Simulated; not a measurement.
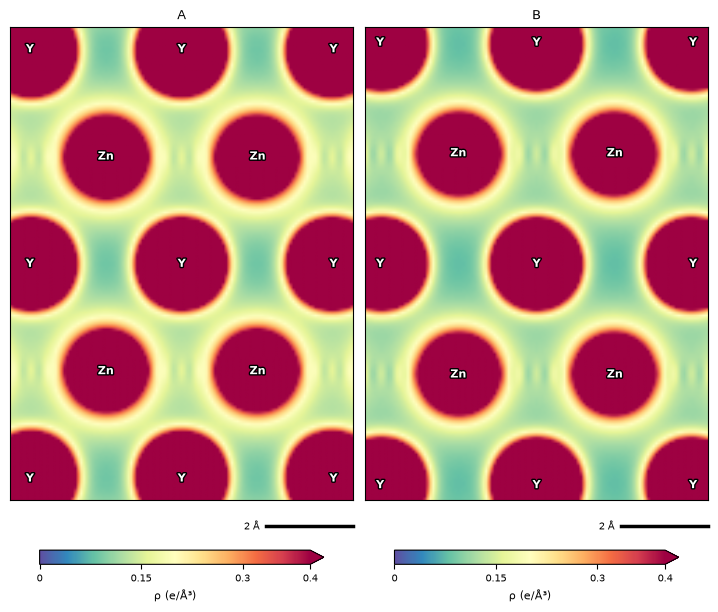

YZn. The valence electron density of two cells that differ in size, on the (110) plane of each (indices in the axes of the calculation cell), at one length scale and on one colour scale: B has 23.3 Å³ an atom and A 21.3.

Space group Pm-3m; computed without spin polarisation.

Level of theory: DFT r2SCAN, scalar-relativistic, plane waves, PAW.

The density is the valence pseudo-density of a PAW calculation; it isn't the true density close to the nuclei.

What does the compression do to the bonding and the properties?

From the larger cell to the smaller, Y–Zn goes from 3.12 to 3.02 Å, and the density at its midpoint from 0.14 to 0.16 e/Å³; the pressure goes from −1.8 to 4.6 GPa.

Cost: of two timed runs behind this (r2SCAN single point; inputs of 2 atoms), the shorter took 9.6 s of wall time and the longer 12 s, on one thread of Arm Neoverse V2. The hosts were shared, and the program was a development build.
